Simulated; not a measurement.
A point defect in SnO. A set of calculations on one system.

Supercell: a = 10.79 Å, b = 10.79 Å, c = 13.18 Å, α = 108.46°, β = 108.46°, γ = 103.05°.

Theory: DFT PBE, scalar-relativistic, plane waves, PAW.

Core electrons are frozen (PAW), so the maps are meaningful between the atoms, not at the nuclei.

Part 1: The defect

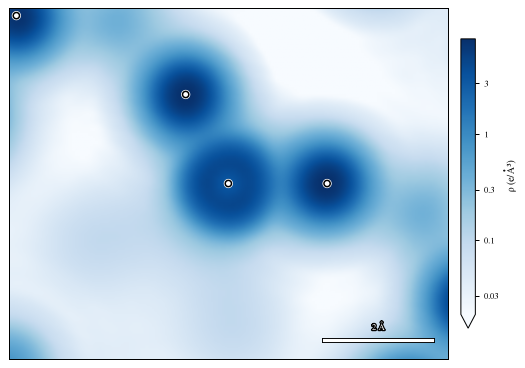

A point defect in SnO, in a 64-site supercell (relaxed): valence pseudo-density, on a plane through the defect site (centre) and two of its neighbours; periodic copies of the defect may show near the edges. Circles mark nuclei.

Host space group Pmn2_1; k mesh 1×1×1 (Γ alone, too coarse to place levels well against the band edges), Gaussian smearing of 0.05 eV; spin-polarised. The whole host distorts in the relaxation (its database cell isn't a minimum at this level), so more than the defect changes. The host cell comes from a database of computed structures, not from a measurement. The defect started at one place with small seeded moments; other sites and spin states weren't tried.

Which defect is it: an oxygen vacancy, Ta on a tin site or interstitial H?

Ta on a tin site: the site holds an atom whose density differs from that of its host twins. Counted by group (filled d shells left out), the cell holds 1 valence electron more than the perfect one.

Part 2: Spin

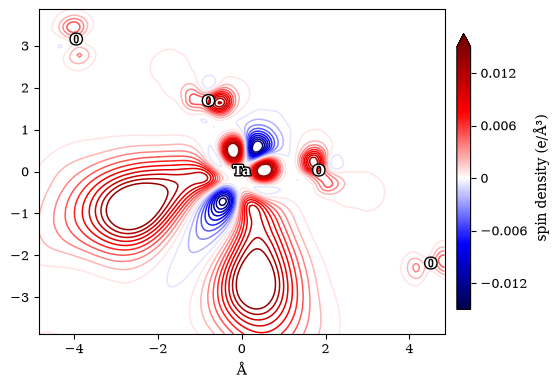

Ta on a tin site in SnO (64-site supercell, relaxed). Spin density (up less down): a map on a plane through the defect site (centre) and two of its neighbours; periodic copies of the defect may show near the edges.

What does the spin density show?

The supercell carries 1.0 μB. The unpaired spin sits mostly on a few atoms away from the site: under 10 % lies on the five atoms within 2.0 Å of the site, out of 64. The largest shares are on two Sn atoms 3.3 Å from the site (40 % together) and two Sn atoms 5.9 Å from the site (15 % together). Shares are sums over atomic cells sized by the Bader volumes.

Part 3: States near the Fermi level

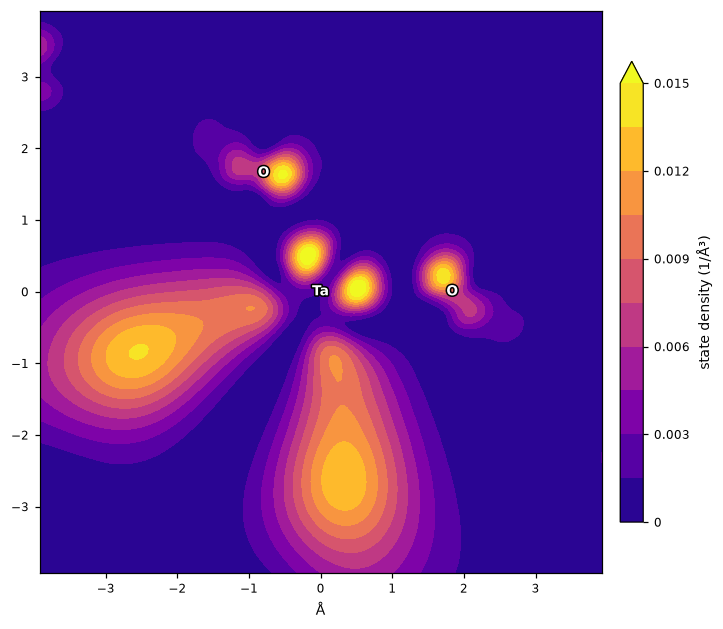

Ta on a tin site in SnO (64-site supercell, relaxed). Density of the Kohn–Sham states between −0.15 and −0.09 eV from the Fermi level (set midway between the highest filled and lowest empty level), scaled to one electron: a map on a plane through the defect site (centre) and two of its neighbours; periodic copies of the defect may show near the edges.

Is this a localised defect state, and where does it sit?

The state sits mostly on a few atoms away from the site: under 10 % lies on the five atoms within 2.0 Å of the site, out of 64. The largest shares are on two Sn atoms 3.3 Å from the site (35 % together) and two Sn atoms 5.9 Å from the site (15 % together).
Shares are sums over atomic cells sized by the Bader volumes.
Projected on a minimal set of atomic orbitals, a measure other than the cells, its character is Sn 5p (75 %) and O 2p (15 %).
The window holds 1 spin-orbital, filled, all of one spin.
The perfect supercell's gap on this k mesh is 1.9 eV (semilocal functionals narrow gaps, and a coarse mesh can miss the band edges).

Part 4: Another window

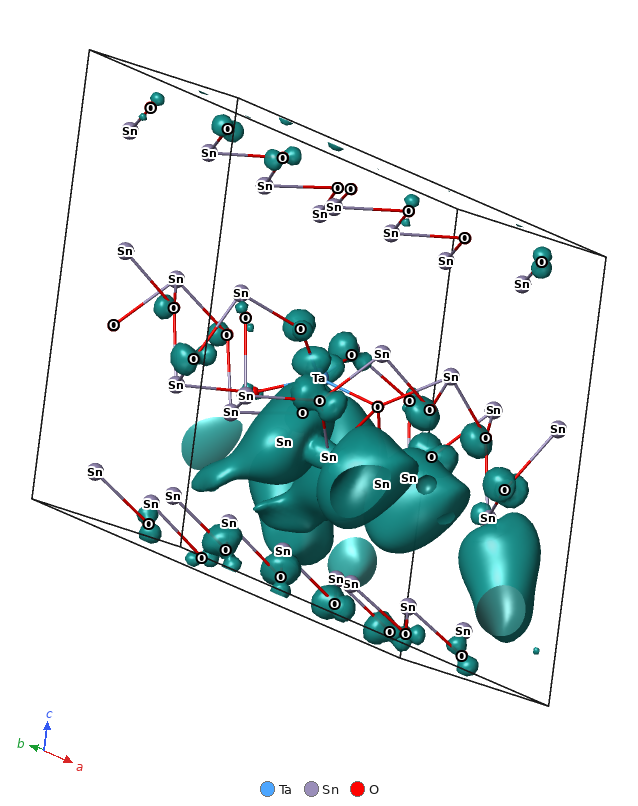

Ta on a tin site in SnO (64-site supercell, relaxed). Density of the Kohn–Sham states between +0.09 and +0.15 eV from the Fermi level (set midway between the highest filled and lowest empty level), scaled to one electron: teal surface at 0.004 1/Å³, in the supercell (defect at the centre) seen slightly off an axis.

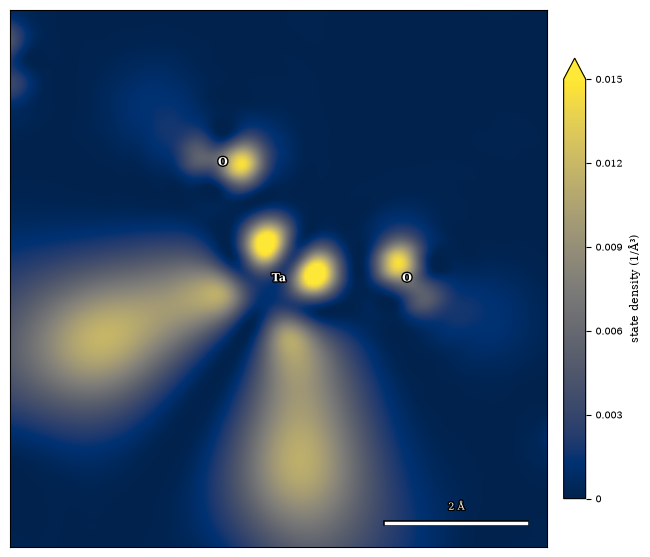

The same field as a map on a plane through the defect site (centre) and two of its neighbours; periodic copies of the defect may show near the edges.

Describe this state.

The state sits mostly on a few atoms away from the site: under 10 % lies on the five atoms within 2.0 Å of the site, out of 64. The largest shares are on two Sn atoms 3.3 Å from the site (30 % together) and two Sn atoms 5.9 Å from the site (15 % together). Shares are sums over atomic cells sized by the Bader volumes. Projected on a minimal set of atomic orbitals, a measure other than the cells, its character is Sn 5p (75 %) and O 2p (15 %). The window holds 1 spin-orbital, empty, all of one spin. The perfect supercell's gap on this k mesh is 1.9 eV (semilocal functionals narrow gaps, and a coarse mesh can miss the band edges).

Part 5: Changing the charge

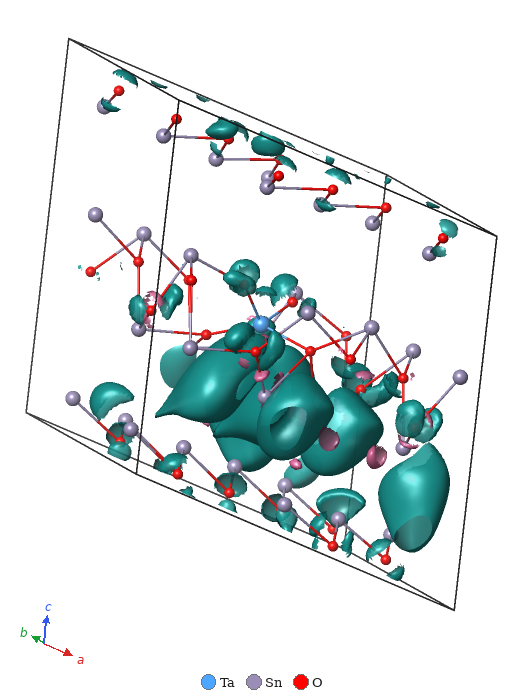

Ta on a tin site in SnO (64-site supercell, charge +1 at the neutral defect's positions). Change of density from the neutral defect, for each electron removed, positive where density is lost: teal surfaces at +0.003 and pink ones at −0.003 1/Å³, in the supercell (defect at the centre) seen slightly off an axis (the regions close to the nuclei are left out). Cores are masked to 1.0 Å (Ta), 0.9 Å (Sn) and 0.6 Å (O).

Host space group Pmn2_1; k mesh 1×1×1 (Γ alone, too coarse to place levels well against the band edges), Gaussian smearing of 0.05 eV; spin-polarised; the charge is compensated by a uniform background, with no correction for the cell's size. The whole host distorts in the relaxation (its database cell isn't a minimum at this level), so more than the defect changes. The Ta atom has relaxed 1.4 Å away from where it was put; distances are from its end position. The host cell comes from a database of computed structures, not from a measurement. The defect started at one place with small seeded moments; other sites and spin states weren't tried.

Does the defect hold the charge?

The map is the change of the whole density, so it holds the host's screening as well as the carrier: about 10 % of it stands above the even share that like atoms far from the site hold, and under 10 % lies on the five atoms within 2.0 Å of the site, out of 64. The largest shares are on two Sn atoms 3.3 Å from the site (15 % together). Shares are sums over atomic cells sized by the Bader volumes. The moment goes from 1.0 to 0.0 μB. The moment changes by about one μB, so the electron removed is of one spin; this alone doesn't say whether it belongs to the defect or to a host band.

Time and hardware: 5 timed runs behind this (inputs of 64 atoms) needed 5.1 s to 6.5 min of wall time each (median 95 s), on 8 threads of Arm Neoverse V2. Launch command: `dft run input.yaml --threads 8 --pin off --max-ram 16384MiB --backend cpu --events-out ev --progress --plain --runs-dir out`. The machines were shared with other jobs. The program was a development build.
